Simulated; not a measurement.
**La$_{3}$LuAl$_{8}$Si$_{8}$: density, localisation and related maps**

```yaml
crystal:
  lattice:
    - [0.00183, -0.00032, 6.77423]
    - [-8.40075, -0.00163, -0.00227]
    - [4.19897, -7.28387, 0.00148]
  atoms:
    - { symbol: Al, position: [0.63600, 0.33457, 0.16524] }
    - { symbol: Al, position: [0.63573, 0.33461, 0.66921] }
    - { symbol: Al, position: [0.63566, 0.83066, 0.16538] }
    - { symbol: Al, position: [0.65319, 0.83322, 0.66669] }
    - { symbol: Al, position: [0.34839, 0.16697, 0.33352] }
    - { symbol: Al, position: [0.36594, 0.16939, 0.83471] }
    - { symbol: Al, position: [0.36600, 0.66559, 0.33107] }
    - { symbol: Al, position: [0.36572, 0.66558, 0.83500] }
    - { symbol: La, position: [0.00085, 0.49993, 0.50007] }
    - { symbol: Lu, position: [0.00079, 0.50006, 0.00008] }
    - { symbol: La, position: [0.00073, 0.00002, 0.50014] }
    - { symbol: La, position: [0.00087, 0.00013, 0.00033] }
    - { symbol: Si, position: [0.26070, 0.33756, 0.16261] }
    - { symbol: Si, position: [0.26040, 0.33757, 0.67498] }
    - { symbol: Si, position: [0.26044, 0.82539, 0.16281] }
    - { symbol: Si, position: [0.28127, 0.83347, 0.66685] }
    - { symbol: Si, position: [0.72031, 0.16660, 0.33344] }
    - { symbol: Si, position: [0.74118, 0.17471, 0.83742] }
    - { symbol: Si, position: [0.74125, 0.66256, 0.32532] }
    - { symbol: Si, position: [0.74109, 0.66263, 0.83755] }
```

Computed with DFT PBEsol, scalar-relativistic, plane waves, PAW.

The density is the valence pseudo-density of a PAW calculation; it isn't the true density close to the nuclei.

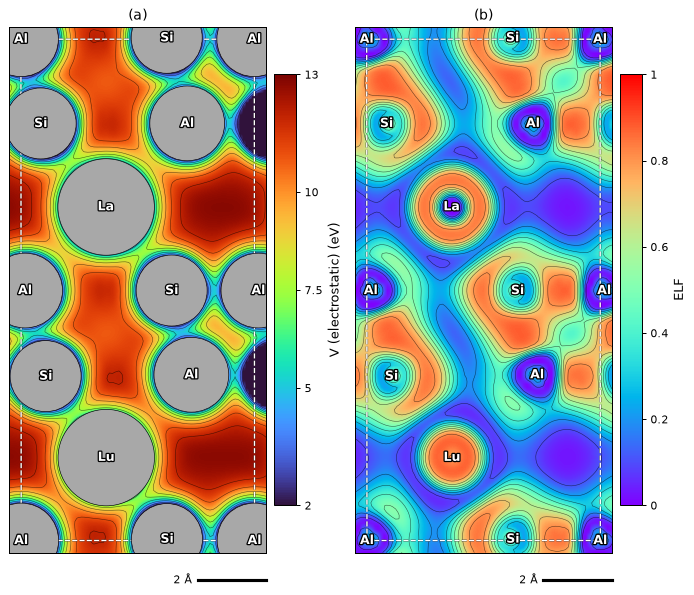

Figure 1. (a) electrostatic potential energy of an electron; (b) ELF on the (011) plane of the calculation cell. Grey discs cover the atomic cores in the potential map.

Read the bonding off the picture.

The plane passes through Al, Lu, La and Si nuclei. Lu–Si (2.95 Å): the ELF peaks at about 0.80 in the valence shell of Si, 1.0 Å from its nucleus, and is about 0.30 at the midpoint. La–Si (3.08 Å): the ELF peaks at about 0.75 in the valence shell of Si, 1.0 Å from its nucleus, and drops to about 0.20 between the two atoms. The features right at Lu and La lie inside the PAW spheres, where the map follows smoothed inner orbitals and isn't to be read closely. Outside the cores the potential energy rises away from the atoms and is highest about 2.6 Å from the nearest atoms; its zero is arbitrary.

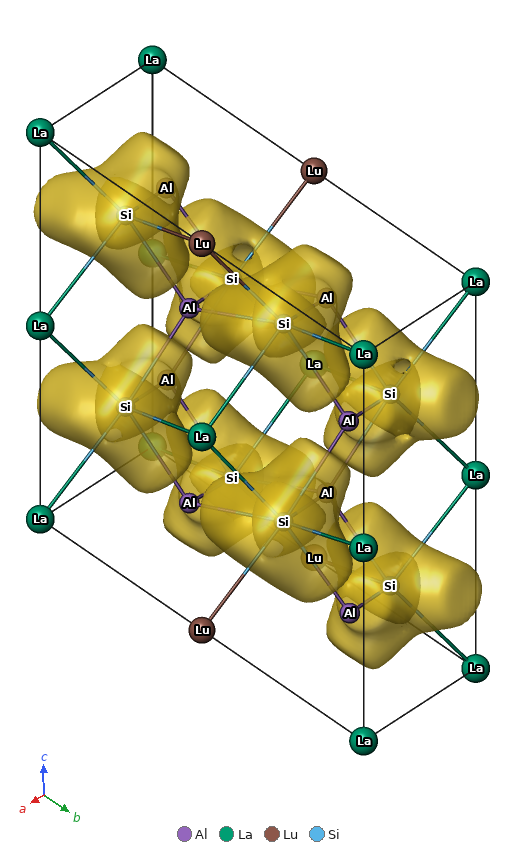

Figure 2. Isosurface of the electron localisation function at 0.65 (yellow), seen slightly off an axis. Core shells and regions of very low density are left out. Sticks mark near contacts.

Where are the electrons localised?

The surface consists of eight regions on Si in which the atom's valence shell and bonds are merged, counted in one cell of 20 atoms. Any copies at cell faces, edges or corners count once.


Al–Si (2.49 Å): the ELF peaks at about 0.85 between the atoms.

Does the calculation give a band gap?

It has no gap at the Fermi level at this level of theory.

Run time: the PBEsol cell relaxation behind this (20 atoms in its input) took 69 s of wall time on 8 threads of Intel Xeon, with a peak memory of 1.9 GiB. Launch command: `dft run input.yaml --threads 8 --pin off --max-ram 14336MiB --backend cpu --events-out ev --progress --plain --runs-dir out`. The host was shared with other jobs. The program was a development build.
